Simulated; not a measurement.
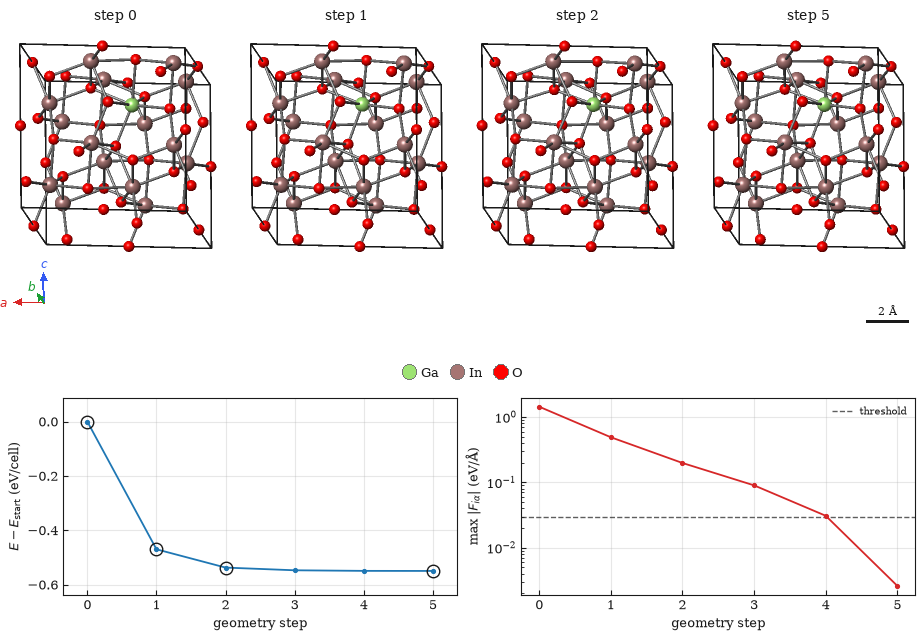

Frames of a relaxation of a defect cell of composition In15GaO24, marked on the history of the run. The picture is a ball-and-stick view of the cell of the calculation (origin shifted), seen from a free direction.

The calculation used an electronic-structure code, DFT PBEsol, scalar-relativistic, plane waves, PAW. Set-up: plane-wave cutoff 420 eV; k-point mesh 2 × 2 × 2; occupations gaussian; smearing width 0.02 eV; mesh shifted by (0.5, 0.5, 0.5); no spin polarisation; atoms relaxed in a fixed cell; force threshold 0.03 eV/Å; at most 40 steps.

**What happens along the run?**

The largest moves, 0.16 Å, are those of O atoms. Largest moves by element: O 0.16 Å, In 0.05 Å, Ga 0.04 Å. The cell stays as it was. Some distances before and after: Ga–O 2.131 → 1.990 Å, Ga–O 2.258 → 2.147 Å, In–O 2.258 → 2.366 Å, In–O 2.258 → 2.306 Å. Bond angles that change, for instance: In–O–In 131.4° → 126.5°, O–In–O 84.1° → 79.7°, In–O–In 95.9° → 91.8°. Over 5 geometry steps the energy falls by 0.549 eV per cell of the calculation. Largest force component: 1.4 eV/Å at the start, 0.0026 eV/Å at the end. From step 0 to 1: O atoms move most (0.11 Å), energy −0.470 eV per cell of the calculation. From step 1 to 2: O atoms move most (0.06 Å), energy −67.2 meV per cell of the calculation. From step 2 to 5: O atoms move most (0.03 Å), energy −12.4 meV per cell of the calculation.

Limits of the set-up: the periodic images lie only 8.0 Å apart, so the values are limited by the cell's size.

The PBEsol relaxation behind this (40 atoms in its input) took 39 s (wall time) on 8 threads of Arm Neoverse V2, with a peak memory of 1.4 GiB. The command was `dft run input.yaml --threads 8 --pin off --max-ram 16384MiB --backend cpu --events-out ev --progress --plain --runs-dir out`. The host was shared, and the program was a development build.
